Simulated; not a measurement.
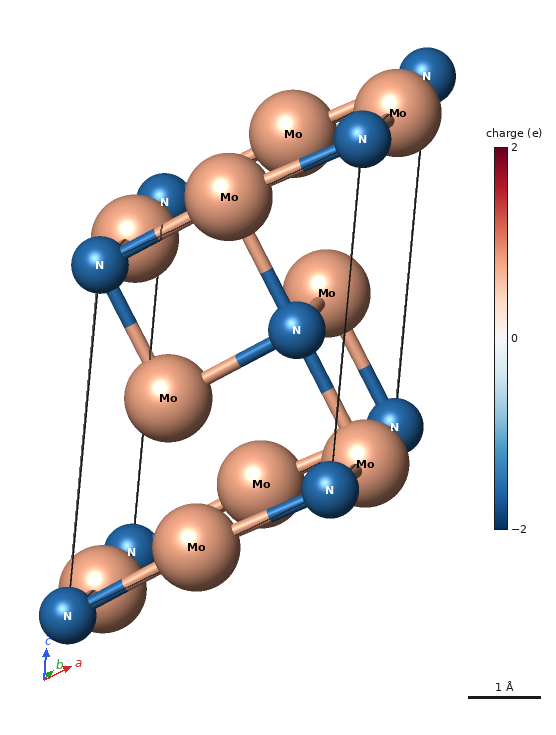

This ball-and-stick model is shown slightly off an axis. The frame is the simulation cell; atoms at its boundary are shown with their periodic copies. The atoms of this Mo2N cell are coloured by their Bader charge.

The numbers come from DFT, PAW plane waves, PBE, using a 420 eV plane-wave basis, 7×7×7 k-mesh, cold smearing of 0.17 eV, no spin polarisation.

Question: Interpret the colouring.

Answer: Most positive: Mo; most negative: N. Charges: about Mo +0.8 e; N -1.5 e.

The starting point was a structure as deposited in the Crystallography Open Database, scaled to 104.8 % of the listed volume. The atoms were relaxed in a fixed cell with DFT, PAW plane waves, PBE.

At this level of theory the cell isn't at rest (stretched, at -5 GPa), so its distances can differ from those at equilibrium, the more so the softer the solid.

Time and hardware: the run behind this (6 atoms in its input) took 46 s of wall time on 2 threads (processor not recorded). The command was `dft run input.yaml --threads 2 --pin off --max-ram 3584MiB --backend cpu --events-out ev --progress --plain --runs-dir out`. The program was a development build.
